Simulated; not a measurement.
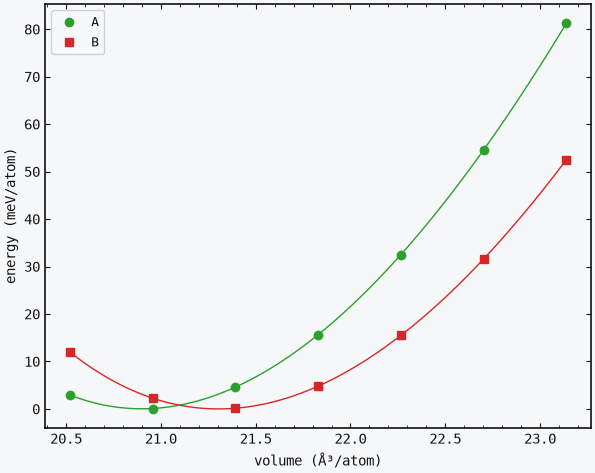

The figure compares two calculations of the energy against volume, each curve from its own zero. The first is for MoSe₂, space group R3m (No. 160).

The cell holds 3 atoms.

Computed with an electronic-structure code: all-electron LAPW DFT, no spin polarisation; energies at scaled volumes of the given cell, shape and fractions fixed, counted from the fit's minimum, third-order Birch-Murnaghan fit. Level: PBEsol.

- k mesh: 9×9×9
- occupations: Fermi–Dirac
- smearing width: 0.05 eV
- potentials: all electron LAPW, scalar relativistic
- program settings: basis error eV/atom 0.002

In the second, the level changes from PBEsol to LDA.

Which of A and B is the second calculation, and what did the change do?

A. The equilibrium volume falls from 21.30 to 20.90 Å³/atom (−1.9 %) and the bulk modulus rises from 124 to 131 GPa (+5.6 %).

For both, limits of the calculation: shape and atomic fractions are frozen while scaling, which makes layered, chain and framework solids too stiff.

V0 and the bulk modulus come from third-order Birch–Murnaghan fits.

Wall-clock times with 3 atoms in the input: LDA equation of state, 6.8 min; PBEsol equation of state, 6.8 min. They ran on 2 threads of Intel Xeon Platinum 8488C (Sapphire Rapids). Each time covers all that its run computed. The hosts were shared with other jobs. The program was a development build.
